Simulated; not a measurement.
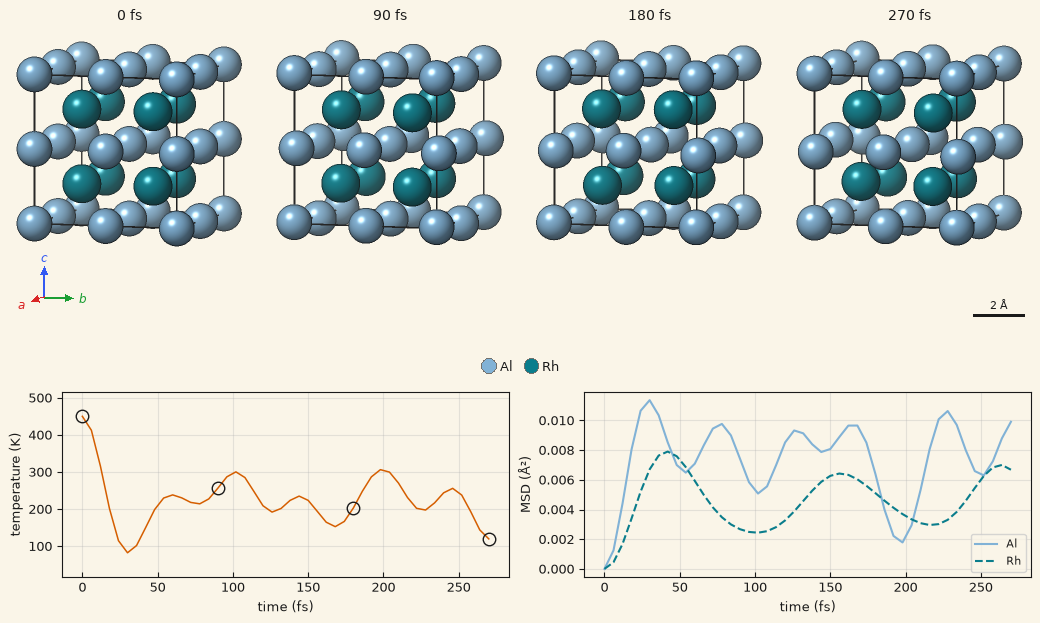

A Born-Oppenheimer molecular dynamics run of a 16-atom cell of AlRh (set up in Pm-3m), 270 fs long. Frames and the history of the run. Style: spheres-only. Shown: the simulation cell, slightly off an axis.

These are results of DFT PBE, scalar-relativistic, plane waves, PAW, not measurements. Settings: plane-wave cutoff 420 eV; k-point mesh 2 × 2 × 2; Fermi-Dirac smearing 0.05 eV; volume 1.01 times that of the reference cell; constant energy (NVE); velocities drawn for 450 K; time step 6 fs.

What do the frames and curves show?

The mean temperature in the second half is 218 K (standard deviation 48 K). The first frame carries almost no forces, so kinetic energy first flows into potential energy: the temperature drops from 450 to 82 K within 30 fs, and without a thermostat its mean stays below the start. The potential energy in the second half lies on average 28.7 meV per atom above the first frame. The mean pressure there is 2.7 GPa. Root-mean-square distances from the starting positions over the second half, with the common drift of all atoms taken out: Al 0.09 Å, Rh 0.07 Å. That is small against the typical shortest distance between atoms in the first frame, about 2.6 Å: the atoms vibrate about their sites and the arrangement holds. The total energy stays between 0 and 1 meV per atom of its start. A straight-line fit has a slope that amounts to +0.076 meV per atom over 270 fs (0.3 % of the mean kinetic energy), and the ripple about it is 2.5 % of the kinetic energy's fluctuation. That is tolerable for a short run, though not tight (an offset or drift over 2 % of the kinetic energy, or a ripple over 7 %). The time step of 6 fs is long for the fastest vibrations here (lightest element aluminium).

Limits of the set-up: the k-point mesh may be coarse for a cell with partly filled bands.

Cost: 100 s on 4 threads of Arm Neoverse V1, with other jobs on the host, peak memory 0.68 GiB.
